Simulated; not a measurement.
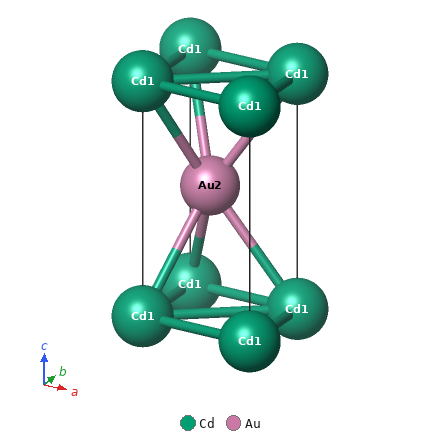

The system is CdAu (P-6m2, No. 187; 2 atoms in the cell); the picture shows the reference structure. 
- The energy is mapped over the lattice constants a and c of the conventional cell.
- First axis: lattice constant a (and b). Second axis: lattice constant c.
- Nothing is relaxed (symmetry fixes all fractional coordinates).
- The grid has 7 × 7 points.
- Points are written as (first, second).
- Energies: meV/atom, counted from the lowest grid point.
- These are results of DFT PBEsol, scalar-relativistic, plane waves, PAW, not measurements. Settings: cutoff 420 eV, k-mesh 18×18×10 in the order of the run's cell vectors, gaussian smearing 0.15 eV, no spin polarisation.

Its coordinates:

```yaml
crystal:
  lattice:
    - [3.02881, 0.00000, 0.00000]
    - [-1.51441, 2.62303, 0.00000]
    - [0.00000, 0.00000, 4.60154]
  atoms:
    - { symbol: Cd, position: [0.00000, 0.00000, 0.00000] }
    - { symbol: Au, position: [0.33333, 0.66667, 0.50000] }
```

Range: lattice constant a (and b) from 2.877 to 3.180 Å; lattice constant c from 4.233 to 4.970 Å.

### Predict the map.

The lowest grid point is at (3.029 Å, 4.602 Å). It is the only kind of minimum in the scanned range. The highest grid point, (2.877 Å, 4.233 Å), lies 307 meV/atom above the lowest. Round the minimum the valley is strongly tilted: raising lattice constant a (and b) shifts the best value of lattice constant c downwards (coupling k₁₂/√(k₁₁k₂₂) about 0.8).

```
lattice constant c ↓, lattice constant a (and b) →  2.877  2.928  2.978  3.029  3.079  3.130  3.180
                                             4.970     40     28     35     56     87    126    172
                                             4.847     38     17     15     27     51     84    124
                                             4.724     49     17      4      7     23     49     82
                                             4.602     76     31      7      0      6     23     48
                                             4.479    124     65     28      8      2      8     25
                                             4.356    199    123     69     33     15     10     16
                                             4.233    307    208    135     84     50     31     24
```

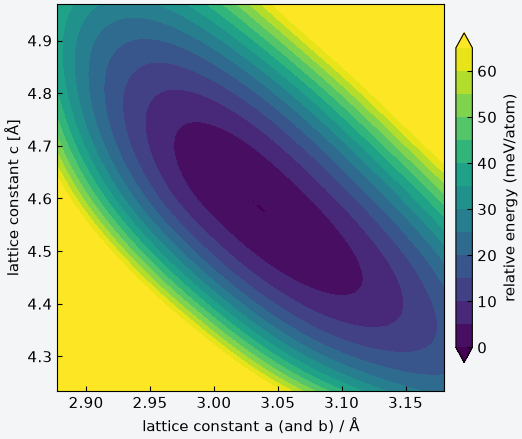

Drawn: filled contours, one colour for all values above the top of the scale. Between grid points the surface is interpolated.

The whole map (49 points run) took 5.8 min on 1 thread of Intel(R) Xeon(R) Gold 6455B (Sapphire Rapids), with other jobs on the host.
